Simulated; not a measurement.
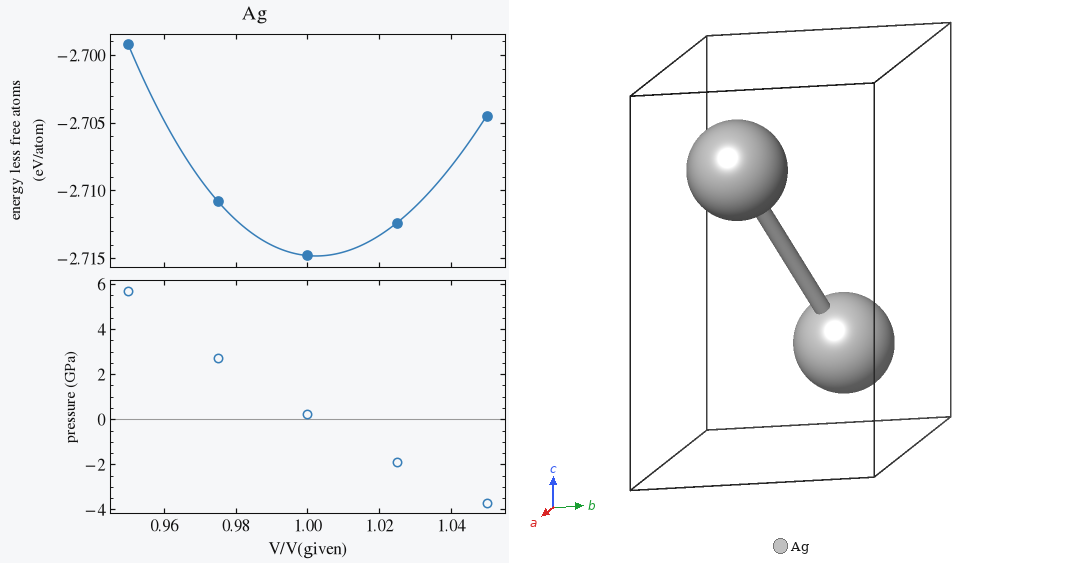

The plot gives the computed energy less free atoms and pressure against V/V(given) for Ag, space group P6_3/mmc (No. 194). The conventional cell is drawn beside the plot.

Cell as given: a = 2.930 Å, b = 2.930 Å, c = 4.790 Å, α = 90.00°, β = 90.00°, γ = 120.00°; 2 atoms.

How it was computed, with an electronic-structure code: periodic Kohn-Sham DFT of a crystal at fixed atoms, scaled to the stated factor times the given cell; pressure positive in compression, energy less spherical unpolarised free atoms. Level: PBE.

- method: all-electron LAPW
- relativity: scalar
- k mesh: 13×13×7
- occupations: Fermi–Dirac
- smearing width: 0.03 eV
- basis error target: 0.25 (meV/atom)
- nucleus: Gaussian

V(given) is 17.81 Å³/atom.

**Give the fitted equation-of-state parameters.**

A third-order Birch–Murnaghan fit gives V0 = 17.85 Å³/atom, B0 = 91.3 GPa and B′ = 5.5.

**How does the pressure vary with V/V(given)?**

It falls from 5.692 GPa at V/V(given) 0.950 to −3.706 GPa at 1.050, and changes sign near 1.003.

Keep in mind: the atomic fractions, and in a volume scan the shape, are frozen while scaling, which makes layered, chain and framework solids too stiff.

Time and hardware: 5 timed runs behind this (inputs of 2 atoms) took 22 to 34 s of wall time each (median 32 s), on one thread (processor not recorded). The program was a development build.
